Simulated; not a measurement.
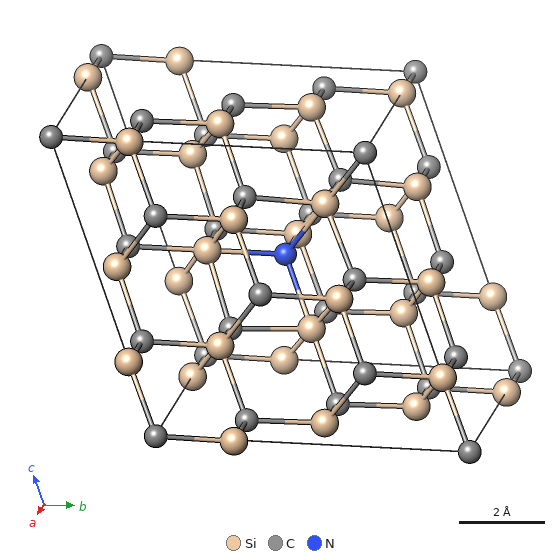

Crystal structure, ball-and-stick style, seen from a general direction. The parallelepiped is the supercell. The host is SiC, in a cell of 32 sites, and the cell is neutral.

> Which defect is modelled here, and what are its neighbours?

An interstitial nitrogen atom. It is bonded to four Si in a tetrahedral arrangement at about 1.9 Å.

Computational set-up: DFT PBE, scalar-relativistic, plane waves, PAW, wavefunction cutoff 420 eV, 2×2×2 k-mesh, Gaussian smearing of 0.01 eV, collinear spins.

> Does the cell have a net magnetic moment?

Yes, a net moment of 3.0 μB per cell in this solution.

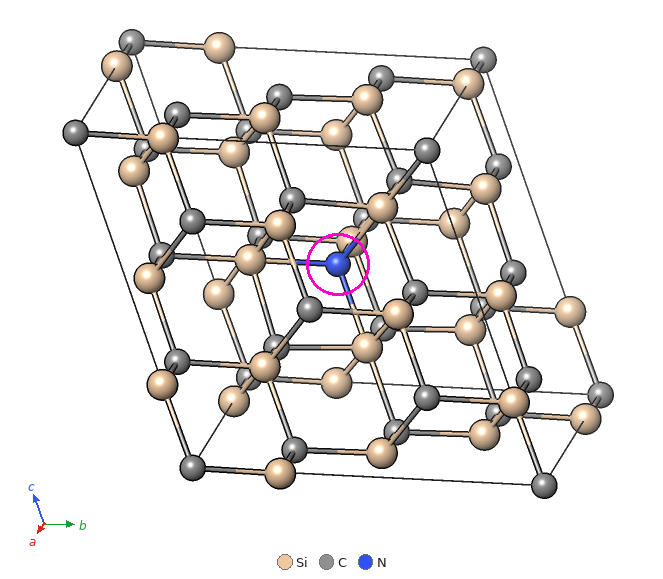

The same cell with a ring at the defect's site.

The atoms were relaxed in the host's cell with the program, DFT PBE, scalar-relativistic, plane waves, PAW.

Time and hardware: the PBE relaxation behind this (33 atoms in its input) took 36 s on 4 threads of Intel Xeon Platinum 8488C (Sapphire Rapids), with a peak memory of 1.2 GiB. The machine was shared, so the time is rough. The program was a development build.
